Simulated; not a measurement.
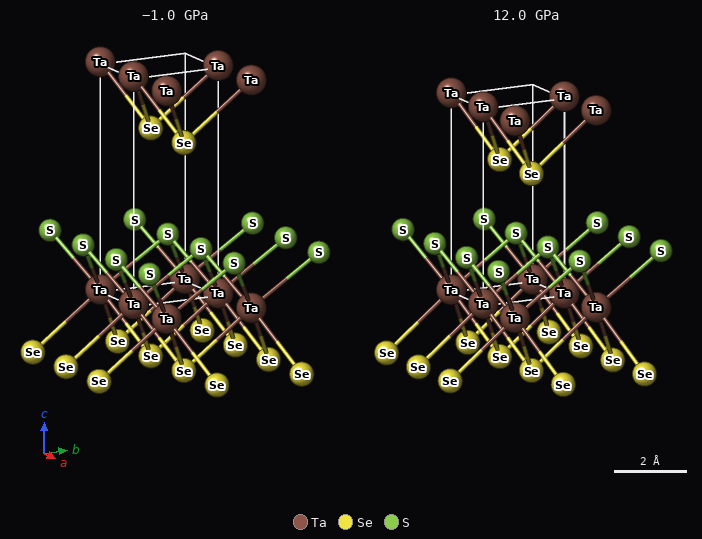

A crystal of TaSeS (set up in P3m1), relaxed (cell and atoms) at several target pressures. The picture shows the first and the last member. The picture is a ball-and-stick view of the cell of the calculation, repeated 2 × 1 × 1 with one cell outlined, seen slightly off an axis.

Computed with an electronic-structure code: DFT PBEsol, scalar-relativistic, plane waves, PAW. Settings: plane-wave cutoff 420 eV; k-point mesh 15 × 15 × 8; occupations gaussian; smearing width 0.1 eV; no spin polarisation; cell and atoms relaxed; force threshold 0.008 eV/Å.

```json
{"pressure (GPa)": "−1.0", "volume (Å³/atom)": "21.274", "a (Å)": "3.392", "c (Å)": "6.406"}
{"pressure (GPa)": "0.0", "volume (Å³/atom)": "20.050", "a (Å)": "3.375", "c (Å)": "6.097"}
{"pressure (GPa)": "1.0", "volume (Å³/atom)": "?", "a (Å)": "?", "c (Å)": "?"}
{"pressure (GPa)": "4.0", "volume (Å³/atom)": "18.434", "a (Å)": "3.326", "c (Å)": "5.771"}
{"pressure (GPa)": "12.0", "volume (Å³/atom)": "16.927", "a (Å)": "3.254", "c (Å)": "5.538"}
```

Q: Fill in the missing row.

A: Murnaghan's form V = V₀(1 + B′P/B₀)^(−1/B′), with V₀ = 20.050 Å³ from the row at zero pressure, fits the other rows with B₀ = 23.9 GPa and B′ = 11.72 (largest miss 0.158 Å³). At 1.0 GPa it gives 20.050 × (1 + 11.72 × 1.0/23.9)^(−1/11.72) = 19.379 Å³ per atom. The calculation gives 19.474 Å³/atom (a = 3.361 Å, c = 5.971 Å). The estimate is 0.095 Å³/atom too low. From the first member to the last: S–Se 3.769 → 2.968 Å, Ta–Ta 3.392 → 3.254 Å, Se–Ta 2.588 → 2.542 Å.

The whole series:

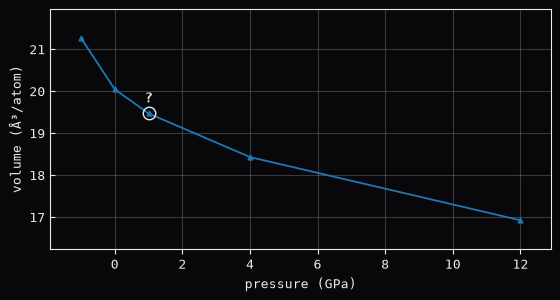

Timing: 5 of the runs behind this (inputs of 3 atoms) needed 1.7 to 5.1 min of wall time each (median 2.1 min), on one thread of Intel Xeon at 2.5 GHz (Skylake/Cascade Lake), where recorded. Of these: PBEsol cell relaxation, 5.1 min. Launch command of the longest: `dft run input.yaml --threads 1 --pin off --max-ram 2560MiB --backend cpu --events-out ev --progress --plain --runs-dir out`. Some hosts were shared, so the times are rough. The program was a development build.
